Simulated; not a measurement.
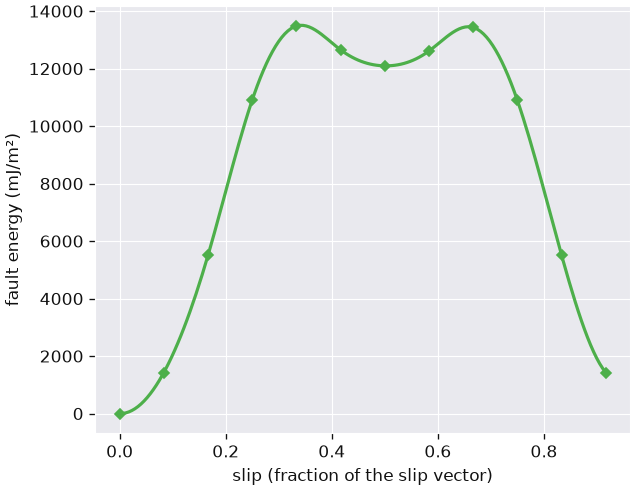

The picture above shows the fault energy against slip for C, space group R-3m (No. 166).

Cell as given: a = 2.519 Å, b = 2.519 Å, c = 10.468 Å, α = 96.91°, β = 96.91°, γ = 60.00°; 10 atoms.

Computed with an electronic-structure code: rigid slide of a crystal across a plane by tilting cell vector c, one fault a cell, unrelaxed, by plane-wave density functional theory with PAW datasets, free energies less that of the undisturbed cell; scalar-relativistic. Level: PBE, no spin polarisation.

- wave cutoff: 420 eV
- k mesh: 10×10×3
- occupations: Gaussian
- smearing width: 0.05 eV
- k shift: (0, 0, 0) (mesh steps)
- start: relaxed
- height of the cut: 0 (fraction of cell vector c)
- slip vector: (1, 1) (multiples of cell vectors a and b)

The numbers behind the figure:

```
slip (fraction of the slip vector)  fault energy (mJ/m²)
                            0.0000                   0.0
                            0.0833                1428.3
                            0.1667                5511.1
                            0.2500               10909.4
                            0.3333               13483.0
                            0.4167               12651.8
                            0.5000               12096.5
                            0.5833               12612.4
                            0.6667               13432.3
                            0.7500               10893.2
                            0.8333                5508.8
                            0.9167                1427.9
```

Limits of the calculation: gap closes along the scan on a mesh chosen for the insulator; odd k mesh can miss points on the zone edge.

Cost: 12 of the runs behind this (PBE single point; inputs of 10 atoms) took 3.5 to 7.5 s of wall time each (median 6.1 s), on 2 threads of Arm Neoverse V1. Launch command: `dft run input.yaml --threads 2 --pin off --max-ram 5120MiB --backend cpu --events-out ev --progress --plain --runs-dir out`. The hosts were shared, so the times are rough. The program was a development build.
